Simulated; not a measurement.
## Electronic structure of AlN in real space

```yaml
crystal:
  lattice:
    - [2.12772, -2.12772, 0.00000]
    - [2.12772, 2.12772, 0.00000]
    - [0.00000, 0.00000, 4.43339]
  atoms:
    - { symbol: Al, position: [0.50000, 0.50000, 0.50000] }
    - { symbol: Al, position: [0.00000, 0.00000, 0.00000] }
    - { symbol: N, position: [0.50000, 0.00000, 0.75000] }
    - { symbol: N, position: [0.00000, 0.50000, 0.25000] }
```

Space group I-4m2; a structure from a database of computed crystals, not necessarily the ambient phase; changed on purpose from its base cell (in-plane strain -0.02, out-of-plane length and atoms relaxed by PAW); computed pressure about 4 GPa in this cell.

Theory: DFT, LDA, PAW with the program's default frozen-core files, scalar-relativistic; relaxation of cell and atoms.

Core electrons are frozen (PAW), and the valence fields are smoothed inside the atomic spheres.

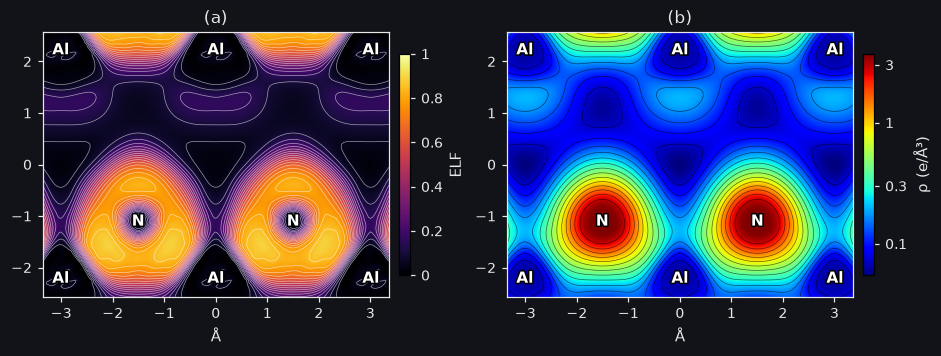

Figure 1. (a) ELF; (b) valence charge density (pseudo) on the (100) plane of the conventional cell.

### Read the bonding off the picture.

- The plane passes through Al and N nuclei.
- Al–N (1.87 Å): ρ is about 0.71 e/Å³ halfway; the ELF peaks at about 0.90 in the valence shell of N, 0.7 Å from its nucleus, and is about 0.85 at the midpoint.
- Between the atoms the lowest density in this plane is 0.05 e/Å³.

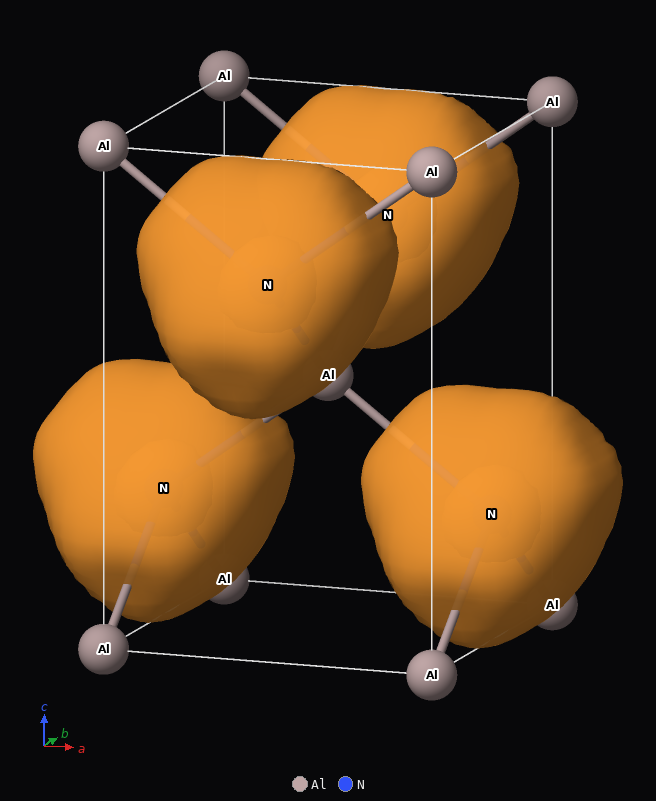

Figure 2. Isosurface of the ELF at 0.65 (orange), seen slightly off an axis. Only the valence region is drawn (cores and ρ < 0.01 e/Å³ removed). Sticks mark near contacts.

### Describe the localisation domains.

The surface consists of two regions on N in which the atom's valence shell and bonds are merged, counted in one cell of 4 atoms. Regions shared between cells count once.

### Does the calculation give a band gap?

It is gapped, with a Kohn–Sham gap of 3.1 eV at the computed k-points, an upper bound to the gap of this method.

Time and hardware: the LDA relaxation behind this (2 atoms in its input) needed 10 s of wall time on one thread of Arm Neoverse V1, with a peak memory of 0.29 GiB. The command was `dft run input.yaml --threads 1 --pin off --max-ram 3072MiB --backend cpu --events-out ev --progress --plain --runs-dir out`. The host was shared with other jobs. The program was a development build.
